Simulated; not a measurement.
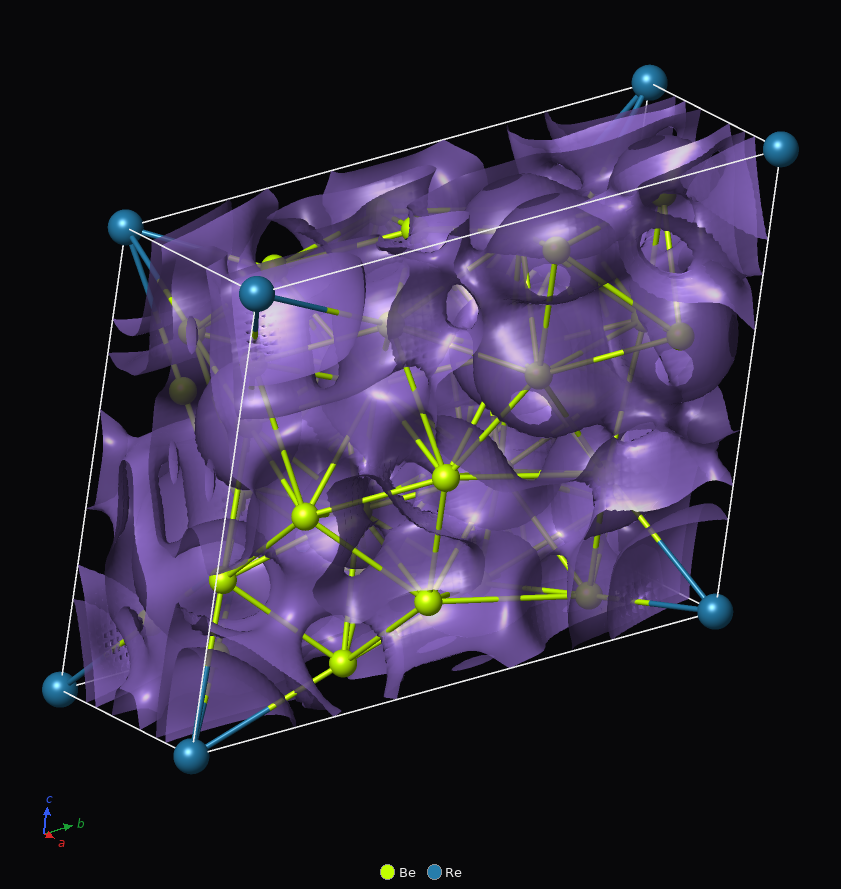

Figure. Be$_{22}$Re. Isosurface of the ELF at 0.55 (purple), seen slightly off an axis. Core shells and regions of very low density are left out. Sticks mark near contacts.

Space group Fd-3m; a structure from a database of computed crystals, not necessarily the ambient phase; changed on purpose from its base cell (volume × 0.94, shape and atoms relaxed); computed pressure about 9 GPa in this cell; computed without spin polarisation.

Level of theory: DFT PBE, scalar-relativistic, plane waves, PAW.

Core electrons are frozen (PAW), and the valence fields are smoothed inside the atomic spheres.

```yaml
crystal:
  lattice:
    - [0.00000, 5.63000, 5.63000]
    - [5.63000, 0.00000, 5.63000]
    - [5.63000, 5.63000, 0.00000]
  atoms:
    - { symbol: Be, position: [0.36474, 0.63526, 0.63526] }
    - { symbol: Be, position: [0.80019, 0.06858, 0.33103] }
    - { symbol: Be, position: [0.80019, 0.80019, 0.33103] }
    - { symbol: Be, position: [0.44981, 0.91897, 0.44981] }
    - { symbol: Be, position: [0.62500, 0.12500, 0.62500] }
    - { symbol: Be, position: [0.88526, 0.88526, 0.61474] }
    - { symbol: Be, position: [0.88526, 0.61474, 0.88526] }
    - { symbol: Be, position: [0.44981, 0.18142, 0.91897] }
    - { symbol: Be, position: [0.61474, 0.61474, 0.88526] }
    - { symbol: Be, position: [0.12500, 0.12500, 0.12500] }
    - { symbol: Be, position: [0.33103, 0.80019, 0.06858] }
    - { symbol: Be, position: [0.80019, 0.06858, 0.80019] }
    - { symbol: Be, position: [0.36474, 0.63526, 0.36474] }
    - { symbol: Be, position: [0.91897, 0.18142, 0.44981] }
    - { symbol: Be, position: [0.63526, 0.36474, 0.36474] }
    - { symbol: Be, position: [0.80019, 0.33103, 0.80019] }
    - { symbol: Be, position: [0.06858, 0.80019, 0.33103] }
    - { symbol: Be, position: [0.61474, 0.88526, 0.61474] }
    - { symbol: Be, position: [0.44981, 0.18142, 0.44981] }
    - { symbol: Be, position: [0.91897, 0.44981, 0.18142] }
    - { symbol: Be, position: [0.44981, 0.44981, 0.91897] }
    - { symbol: Be, position: [0.62500, 0.62500, 0.12500] }
    - { symbol: Be, position: [0.33103, 0.06858, 0.80019] }
    - { symbol: Be, position: [0.06858, 0.80019, 0.80019] }
    - { symbol: Be, position: [0.44981, 0.44981, 0.18142] }
    - { symbol: Be, position: [0.12500, 0.62500, 0.12500] }
    - { symbol: Be, position: [0.18142, 0.44981, 0.44981] }
    - { symbol: Be, position: [0.88526, 0.61474, 0.61474] }
    - { symbol: Be, position: [0.80019, 0.33103, 0.06858] }
    - { symbol: Be, position: [0.63526, 0.36474, 0.63526] }
    - { symbol: Be, position: [0.12500, 0.12500, 0.62500] }
    - { symbol: Be, position: [0.61474, 0.88526, 0.88526] }
    - { symbol: Be, position: [0.44981, 0.91897, 0.18142] }
    - { symbol: Be, position: [0.91897, 0.44981, 0.44981] }
    - { symbol: Be, position: [0.33103, 0.80019, 0.80019] }
    - { symbol: Be, position: [0.06858, 0.33103, 0.80019] }
    - { symbol: Be, position: [0.18142, 0.44981, 0.91897] }
    - { symbol: Be, position: [0.12500, 0.62500, 0.62500] }
    - { symbol: Be, position: [0.18142, 0.91897, 0.44981] }
    - { symbol: Be, position: [0.63526, 0.63526, 0.36474] }
    - { symbol: Be, position: [0.80019, 0.80019, 0.06858] }
    - { symbol: Be, position: [0.62500, 0.62500, 0.62500] }
    - { symbol: Be, position: [0.36474, 0.36474, 0.63526] }
    - { symbol: Be, position: [0.62500, 0.12500, 0.12500] }
    - { symbol: Re, position: [0.00000, 0.00000, 0.00000] }
    - { symbol: Re, position: [0.25000, 0.25000, 0.25000] }
```

### Identify the bonds, lone pairs and shells in this picture.

At this value the surface marks out one network that runs through the whole crystal, counted in one cell of 46 atoms. Regions shared between cells count once. Along the contacts the grid gives the following. Be–Be (1.99 Å): the ELF peaks at about 0.65 between the atoms. Be–Re (2.44 Å): the ELF is about 0.35 at the midpoint.

### Does the calculation give a band gap?

It has no gap at the Fermi level at this level of theory.

Timing: the PBE relaxation behind this (46 atoms in its input) needed 60 s on 8 threads of AMD EPYC (Zen 3), with a peak memory of 2.6 GiB. Command: `dft run input.yaml --threads 8 --pin off --max-ram 22528MiB --backend cpu --events-out ev --progress --plain --runs-dir out`. The host was shared with other jobs. The program was a development build.
